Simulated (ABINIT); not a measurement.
## Single-point calculation of BaTiO$_{3}$

The run: single-point calculation of BaTiO$_{3}$ (5 atoms in the cell). Method and program: Kohn-Sham DFT of a periodic cell, LDA, PseudoDojo NC SR LDA v0.4.1 standard, no spin polarisation (ABINIT 10.8.3).

The structure derives from an entry of the Crystallography Open Database.

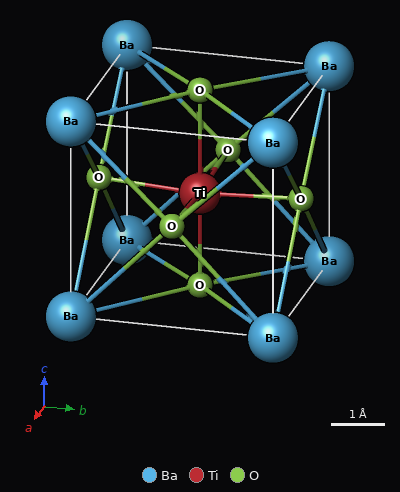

**Figure 1.** The structure (ball-and-stick view of the cell of the calculation, seen at an oblique angle). An atom can appear more than once, as a periodic image.

### The input
```
pp_dirpath "./"
pseudos "Ba.upf, Ti.upf, O.upf"

acell 3*1.0 Angstrom
rprim
     3.9998000000     0.0000000000     0.0000000000
     0.0000000000     3.9998000000     0.0000000000
     0.0000000000     0.0000000000     4.0180000000
ntypat 3
znucl 56 22 8
natom 5
typat 1 2 3 3 3
xcart
     0.0000000000     0.0000000000     0.0000000000
     3.7792632766     3.7792632766     3.7205305887
     0.0000000000     3.7792632766     3.9255394170
     3.7792632766     0.0000000000     3.9255394170
     3.7792632766     3.7792632766     0.1442654718

ecut 952.398519 eV

kptopt 1
ngkpt 5 5 5
nshiftk 1
shiftk 0.0 0.0 0.0

ixc 7

nband 24
occopt 3
tsmear 0.05 eV

nstep 100
tolvrs 1.0e-10

iomode 3
prtwf 0
prteig 0
prtebands 0
enunit 1
prtden 1
prtvha 1
prtvclmb 1
prtpot 1
prtelf 1
```

Command:
```bash
mpirun --bind-to none -np 4 abinit run.abi > log 2>&1
```

### Output
```
.Version 10.8.3 of ABINIT
 Symmetries : space group P4 m m (# 99); Bravais tP (primitive tetrag.)
================================================================================
 Values of the parameters that define the memory need of the present run
     intxc =       0    ionmov =       0      iscf =       7    lmnmax =       6
     lnmax =       6     mgfft =      45  mpssoang =       3    mqgrid =    3001
     natom =       5  nloc_mem =       1    nspden =       1   nspinor =       1
    nsppol =       1      nsym =       8    n1xccc =    2501    ntypat =       3
    occopt =       3   xclevel =       1
       mpw =        4306          nfft =       91125          nkpt =          18
================================================================================
================================================================================

--------------------------------------------------------------------------------
------------- Echo of variables that govern the present computation ------------
--------------------------------------------------------------------------------
 -outvars: echo values of preprocessed input variables --------
            acell      1.8897261259E+00  1.8897261259E+00  1.8897261259E+00 Bohr
              amu      1.37327000E+02  4.78800000E+01  1.59994000E+01
             ecut      3.50000000E+01 Hartree
           enunit           1
              ixc           7
         kptrlatt        5    0    0      0    5    0      0    0    5
          kptrlen      3.77926328E+01
            natom           5
            nband          24
            ngfft          45      45      45
             nkpt          18
            nstep         100
             nsym           8
           ntypat           3
           occopt           3
        prtebands           0
           prteig           0
           prtelf           1
           prtpot           1
         prtvclmb           1
           prtvha           1
            prtwf           0
            rprim      3.9998000000E+00  0.0000000000E+00  0.0000000000E+00
                       0.0000000000E+00  3.9998000000E+00  0.0000000000E+00
                       0.0000000000E+00  0.0000000000E+00  4.0180000000E+00
          spgroup          99
           tolvrs      1.00000000E-10
           tsmear      1.83746611E-03 Hartree
            typat      1  2  3  3  3
           xangst      0.0000000000E+00  0.0000000000E+00  0.0000000000E+00
                       1.9999000000E+00  1.9999000000E+00  1.9688199987E+00
                       0.0000000000E+00  1.9999000000E+00  2.0773059986E+00
                       1.9999000000E+00  0.0000000000E+00  2.0773059986E+00
                       1.9999000000E+00  1.9999000000E+00  7.6341999945E-02
            xcart      0.0000000000E+00  0.0000000000E+00  0.0000000000E+00
                       3.7792632792E+00  3.7792632792E+00  3.7205305887E+00
                       0.0000000000E+00  3.7792632792E+00  3.9255394170E+00
                       3.7792632792E+00  0.0000000000E+00  3.9255394170E+00
                       3.7792632792E+00  3.7792632792E+00  1.4426547180E-01
             xred      0.0000000000E+00  0.0000000000E+00  0.0000000000E+00
                       5.0000000000E-01  5.0000000000E-01  4.8999999967E-01
                       0.0000000000E+00  5.0000000000E-01  5.1699999964E-01
                       5.0000000000E-01  0.0000000000E+00  5.1699999964E-01
                       5.0000000000E-01  5.0000000000E-01  1.8999999986E-02
            znucl       56.00000   22.00000    8.00000

================================================================================

 chkinp: Checking input parameters for consistency.

================================================================================
== DATASET  1 ==================================================================

--- !DatasetInfo
iteration_state: {dtset: 1, }
dimensions: {natom: 5, nkpt: 18, mband: 24, nsppol: 1, nspinor: 1, nspden: 1, mpw: 4306, }
cutoff_energies: {ecut:  35.0, pawecutdg:  -1.0, }
electrons: {nelect:   4.00000000E+01, charge:   0.00000000E+00, occopt:   3.00000000E+00, tsmear:   1.83746611E-03, }
meta: {optdriver: 0, ionmov: 0, optcell: 0, iscf: 7, paral_kgb: 0, }
...

 Exchange-correlation functional for the present dataset will be:
  LDA: Perdew-Wang 92 LSD fit to Ceperley-Alder data - ixc=7
  J.P.Perdew and Y.Wang, PRB 45, 13244 (1992)

 Real(R)+Recip(G) space primitive vectors, cartesian coordinates (Bohr,Bohr^-1):
 R(1)=  7.5585266  0.0000000  0.0000000  G(1)=  0.1323009  0.0000000  0.0000000
 R(2)=  0.0000000  7.5585266  0.0000000  G(2)=  0.0000000  0.1323009  0.0000000
 R(3)=  0.0000000  0.0000000  7.5929196  G(3)=  0.0000000  0.0000000  0.1317016
 Unit cell volume ucvol=  4.3379355E+02 bohr^3
 Angles (23,13,12)=  9.00000000E+01  9.00000000E+01  9.00000000E+01 degrees

 getcut: wavevector=  0.0000  0.0000  0.0000  ngfft=  45  45  45
         ecut(hartree)=     35.000   => boxcut(ratio)=   2.17593

--- Pseudopotential description ------------------------------------------------
- pspini: atom type   1  psp file is ./Ba.upf
12 -1012 2 -1 1912                            pspcod,pspxc,lmax,lloc,mmax
     nproj     2     2     2

- pspini: atom type   2  psp file is ./Ti.upf
12 -1012 2 -1 1568                            pspcod,pspxc,lmax,lloc,mmax
     nproj     2     2     2

- pspini: atom type   3  psp file is ./O.upf
12 -1012 2 -1 926                             pspcod,pspxc,lmax,lloc,mmax
     nproj     2     2     1

   2.38488445E+03                                ecore*ucvol(ha*bohr**3)
--------------------------------------------------------------------------------

================================================================================

--- !BeginCycle
iteration_state: {dtset: 1, }
solver: {iscf: 7, nstep: 100, nline: 4, wfoptalg: 0, }
tolerances: {tolvrs: 1.00E-10, }
...

     iter   Etot(hartree)      deltaE(h)  residm     vres2
 ETOT  1  -136.79210125467    -1.368E+02 1.131E-01 1.829E+03
 ETOT  2  -128.58482991211     8.207E+00 1.576E-01 3.103E+04
 ETOT  3  -137.30967400924    -8.725E+00 7.076E-02 4.698E+02
 ETOT  4  -137.32405496547    -1.438E-02 1.520E-02 3.271E+02
 ETOT  5  -137.37376467929    -4.971E-02 1.539E-02 9.802E+01
 ETOT  6  -137.38206167201    -8.297E-03 2.945E-03 5.721E+01
 ETOT  7  -137.39339010942    -1.133E-02 1.045E-02 3.961E+00
 ETOT  8  -137.39418271859    -7.926E-04 1.082E-02 4.121E-01
 ETOT  9  -137.39425797206    -7.525E-05 5.553E-03 6.392E-02
 ETOT 10  -137.39427203467    -1.406E-05 2.639E-03 1.721E-03
 ETOT 11  -137.39427239581    -3.611E-07 1.111E-03 6.493E-05
 ETOT 12  -137.39427241188    -1.606E-08 1.033E-03 4.651E-07
 ETOT 13  -137.39427241226    -3.785E-10 5.437E-04 5.017E-07
 ETOT 14  -137.39427241243    -1.764E-10 3.980E-04 4.685E-08
 ETOT 15  -137.39427241246    -2.547E-11 1.714E-04 2.911E-09
 ETOT 16  -137.39427241246    -6.935E-12 1.505E-04 2.485E-10
 ETOT 17  -137.39427241246     3.610E-12 7.649E-05 2.696E-11

 At SCF step   17       vres2   =  2.70E-11 < tolvrs=  1.00E-10 =>converged.

 Compute ELF
--------------------------------------------------------------------------------

 Compute kinetic energy density

 Compute gradient of the electron density
 Electron Localization Function (ELF) [min:0;max:1]
)     Maximum=    8.9288E-01  at reduced coord.    0.9556    0.9778    0.8000
)     Minimum=    6.7461E-06  at reduced coord.    0.0000    0.0000    0.0000
   Integrated=    1.5576E+02

--------------------------------------------------------------------------------
 End of ELF section

 Cartesian components of stress tensor (hartree/bohr^3)
  sigma(1 1)=  3.40567834E-04  sigma(3 2)=  0.00000000E+00
  sigma(2 2)=  3.40567834E-04  sigma(3 1)=  0.00000000E+00
  sigma(3 3)=  3.09156959E-04  sigma(2 1)=  0.00000000E+00

--- !ResultsGS
iteration_state: {dtset: 1, }
comment   : Summary of ground state results
lattice_vectors:
- [  7.5585266,   0.0000000,   0.0000000, ]
- [  0.0000000,   7.5585266,   0.0000000, ]
- [  0.0000000,   0.0000000,   7.5929196, ]
lattice_lengths: [   7.55853,    7.55853,    7.59292, ]
lattice_angles: [ 90.000,  90.000,  90.000, ] # degrees, (23, 13, 12)
lattice_volume:   4.3379355E+02
convergence: {deltae:  3.610E-12, res2:  2.696E-11, residm:  7.649E-05, diffor: null, }
etotal    :  -1.37394272E+02
entropy   :   0.00000000E+00
fermie    :   2.61901444E-01
cartesian_stress_tensor: # hartree/bohr^3
- [  3.40567834E-04,   0.00000000E+00,   0.00000000E+00, ]
- [  0.00000000E+00,   3.40567834E-04,   0.00000000E+00, ]
- [  0.00000000E+00,   0.00000000E+00,   3.09156959E-04, ]
pressure_GPa:  -9.7118E+00
xred      :
- [  0.0000E+00,   0.0000E+00,   0.0000E+00, Ba]
- [  5.0000E-01,   5.0000E-01,   4.9000E-01, Ti]
- [  0.0000E+00,   5.0000E-01,   5.1700E-01,  O]
- [  5.0000E-01,   0.0000E+00,   5.1700E-01,  O]
- [  5.0000E-01,   5.0000E-01,   1.9000E-02,  O]
cartesian_forces: # hartree/bohr
- [ -0.00000000E+00,  -0.00000000E+00,   2.77605205E-04, ]
- [ -0.00000000E+00,  -0.00000000E+00,  -4.23647455E-03, ]
- [ -0.00000000E+00,  -0.00000000E+00,  -2.19898484E-03, ]
- [ -0.00000000E+00,  -0.00000000E+00,  -2.19898484E-03, ]
- [ -0.00000000E+00,  -0.00000000E+00,   8.35683902E-03, ]
force_length_stats: {min:   2.77605205E-04, max:   8.35683902E-03, mean:   3.45377769E-03, }
...

 Integrated electronic density in atomic spheres:
 ------------------------------------------------
 Atom  Sphere_radius  Integrated_density
    1        2.00000          5.27226408
    2        2.00000          9.40805891
    3        2.00000          6.17676072
    4        2.00000          6.17676072
    5        2.00000          6.19512749
================================================================================

 ----iterations are completed or convergence reached----

 Mean square residual over all n,k,spin=   66.030E-08; max=  76.486E-06
 reduced coordinates (array xred) for    5 atoms
       0.000000000000      0.000000000000      0.000000000000
       0.500000000000      0.500000000000      0.489999999669
       0.000000000000      0.500000000000      0.516999999644
       0.500000000000      0.000000000000      0.516999999644
       0.500000000000      0.500000000000      0.018999999986
 rms dE/dt=  1.9361E-02; max dE/dt=  3.2166E-02; dE/dt below (all hartree)
    1       0.000000000000      0.000000000000     -0.002108694376
    2       0.000000000000      0.000000000000      0.032166350181
    3       0.000000000000      0.000000000000      0.016695854636
    4       0.000000000000      0.000000000000      0.016695854636
    5       0.000000000000      0.000000000000     -0.063453666964

 cartesian coordinates (angstrom) at end:
    1      0.00000000000000     0.00000000000000     0.00000000000000
    2      1.99990000000000     1.99990000000000     1.96881999867189
    3      0.00000000000000     1.99990000000000     2.07730599856858
    4      1.99990000000000     0.00000000000000     2.07730599856858
    5      1.99990000000000     1.99990000000000     0.07634199994494

 cartesian forces (hartree/bohr) at end:
    1     -0.00000000000000    -0.00000000000000     0.00027760520548
    2     -0.00000000000000    -0.00000000000000    -0.00423647455305
    3     -0.00000000000000    -0.00000000000000    -0.00219898483723
    4     -0.00000000000000    -0.00000000000000    -0.00219898483723
    5     -0.00000000000000    -0.00000000000000     0.00835683902204
 frms,max,avg= 2.5499361E-03 8.3568390E-03   0.000E+00  0.000E+00  1.133E-07 h/b

 cartesian forces (eV/Angstrom) at end:
    1     -0.00000000000000    -0.00000000000000     0.01427503361755
    2     -0.00000000000000    -0.00000000000000    -0.21784828047650
    3     -0.00000000000000    -0.00000000000000    -0.11307634675634
    4     -0.00000000000000    -0.00000000000000    -0.11307634675634
    5     -0.00000000000000    -0.00000000000000     0.42972594037162
 frms,max,avg= 1.3112298E-01 4.2972594E-01   0.000E+00  0.000E+00  5.827E-06 e/A
 length scales=  1.889726125908  1.889726125908  1.889726125908 bohr
              =  1.000000000000  1.000000000000  1.000000000000 angstroms
 Fermi (or HOMO) energy (eV) =   7.12670   Average Vxc (eV)= -11.93377
 Eigenvalues (   eV  ) for nkpt=  18  k points:
 kpt#   1, nband= 24, wtk=  0.00800, kpt=  0.0000  0.0000  0.0000 (reduced coord)
 -49.64692  -26.22905  -26.19889  -26.19889  -18.46658  -10.28410   -9.59625   -9.54095
  -3.60090   -3.60090   -3.59908    3.93702    3.94694    3.94694    5.02632    5.02632
   5.11833    5.99009    5.99670    5.99670    8.01874    8.23849    8.23849   10.41997
 prteigrs : prtvol=0 or 1, do not print more k-points.

--- !EnergyTerms
iteration_state     : {dtset: 1, }
comment             : Components of total free energy in Hartree
kinetic             :  6.25483256413913E+01
hartree             :  2.96503234071597E+01
xc                  : -2.77214314838160E+01
Ewald energy        : -1.03499980154631E+02
psp_core            :  5.49774073633474E+00
local_psp           : -1.00078000116359E+02
non_local_psp       : -3.79125044250055E+00
internal            : -1.37394272412420E+02
'-kT*entropy'       : -4.07043655166100E-11
total_energy        : -1.37394272412461E+02
total_energy_eV     : -3.73868861460101E+03
band_energy         : -1.09713315809799E+01
...

 Cartesian components of stress tensor (hartree/bohr^3)
  sigma(1 1)=  3.40567834E-04  sigma(3 2)=  0.00000000E+00
  sigma(2 2)=  3.40567834E-04  sigma(3 1)=  0.00000000E+00
  sigma(3 3)=  3.09156959E-04  sigma(2 1)=  0.00000000E+00

-Cartesian components of stress tensor (GPa)         [Pressure= -9.7118E+00 GPa]
- sigma(1 1)=  1.00198516E+01  sigma(3 2)=  0.00000000E+00
- sigma(2 2)=  1.00198516E+01  sigma(3 1)=  0.00000000E+00
- sigma(3 3)=  9.09571175E+00  sigma(2 1)=  0.00000000E+00

== END DATASET(S) ==============================================================
================================================================================

 -outvars: echo values of variables after computation  --------
            acell      1.8897261259E+00  1.8897261259E+00  1.8897261259E+00 Bohr
           etotal     -1.3739427241E+02
            fcart     -0.0000000000E+00 -0.0000000000E+00  2.7760520548E-04
                      -0.0000000000E+00 -0.0000000000E+00 -4.2364745531E-03
                      -0.0000000000E+00 -0.0000000000E+00 -2.1989848372E-03
                      -0.0000000000E+00 -0.0000000000E+00 -2.1989848372E-03
                      -0.0000000000E+00 -0.0000000000E+00  8.3568390220E-03
            rprim      3.9998000000E+00  0.0000000000E+00  0.0000000000E+00
                       0.0000000000E+00  3.9998000000E+00  0.0000000000E+00
                       0.0000000000E+00  0.0000000000E+00  4.0180000000E+00
           strten      3.4056783447E-04  3.4056783447E-04  3.0915695864E-04
                       0.0000000000E+00  0.0000000000E+00  0.0000000000E+00
           xangst      0.0000000000E+00  0.0000000000E+00  0.0000000000E+00
                       1.9999000000E+00  1.9999000000E+00  1.9688199987E+00
                       0.0000000000E+00  1.9999000000E+00  2.0773059986E+00
                       1.9999000000E+00  0.0000000000E+00  2.0773059986E+00
                       1.9999000000E+00  1.9999000000E+00  7.6341999945E-02
             xred      0.0000000000E+00  0.0000000000E+00  0.0000000000E+00
                       5.0000000000E-01  5.0000000000E-01  4.8999999967E-01
                       0.0000000000E+00  5.0000000000E-01  5.1699999964E-01
                       5.0000000000E-01  0.0000000000E+00  5.1699999964E-01
                       5.0000000000E-01  5.0000000000E-01  1.8999999986E-02
 Calculation completed.
```

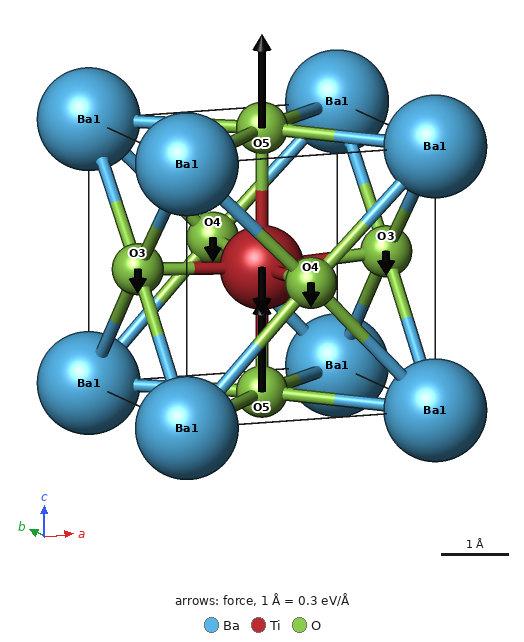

**Figure 2.** Forces on the atoms as black arrows (ball-and-stick view of the cell of the calculation, seen slightly off an axis; atoms are numbered from 1 in the order of the input); the smallest are left out. The largest act on O5 (0.43 eV/Å); Ti2 (0.22 eV/Å). The geometry is not a stationary point of this energy.

### Key numbers

| quantity | value |
| --- | --- |
| outcome | converged |
| space group (tolerance 0.01 Å) | P4mm (99) |
| electrons treated | 40 |
| free energy | −3738.6886 eV |
| Fermi energy | 7.127 eV |
| gap on the k-point mesh | 1.90 eV |
| pressure | −9.71 GPa |
| largest force (length of the vector) | 0.430 eV/Å |
| hardware | 4 threads of AMD EPYC (Zen 3), 192 GiB of memory available, shared host |
| wall time | 42 s (CPU time 2.8 min) |
| peak memory | 0.32 GiB |

### Remarks

Points of doubt noted for this run: cutoff too low for stress; dojo041 ba apart from other sets. The cell is under a tension of 9.7 GPa at this level, so it is not at its volume of zero pressure.
